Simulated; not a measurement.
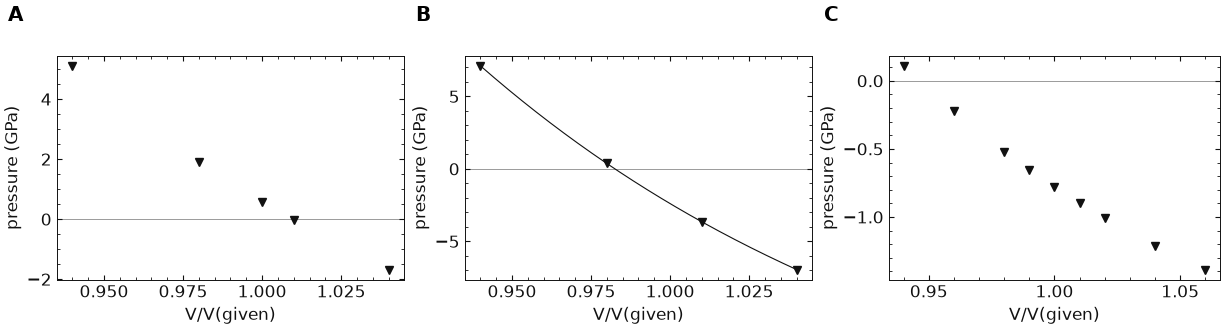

Each panel shows the pressure against V/V(given) for one of these solids: HgS, F-43m (No. 216), 25.1 Å³/atom; RbAu, Pm-3m (No. 221), 34.4 Å³/atom; ZnAu, Pm-3m (No. 221), 15.6 Å³/atom.

Calculation: periodic Kohn-Sham DFT of a crystal at fixed atoms, scaled to the stated factor times the given cell; pressure positive in compression, energy less spherical unpolarised free atoms. Level: PBEsol, no spin-orbit coupling.

Q: Which panel belongs to which solid?

A: A is HgS (pressure from −1.679 GPa to 5.109 GPa); B is ZnAu (pressure from −6.9 GPa to 7.1 GPa); C is RbAu (pressure from −1.386 GPa to 0.110 GPa).

For HgS, limits of the calculation: PAW files made with PBE; no spin-orbit coupling on heavy atoms.

For RbAu, limits of the calculation: PAW files made with PBE; no spin-orbit coupling on heavy atoms; small gap, it may come from the mesh.

For ZnAu, limits of the calculation: no spin-orbit coupling on heavy atoms.

Cost: 18 timed runs behind this (inputs of 2 atoms) needed 3.9 to 19 s of wall time each (median 4.9 s), on one thread of Arm Neoverse V2. The hosts were shared, so the times are rough. The program was a development build.
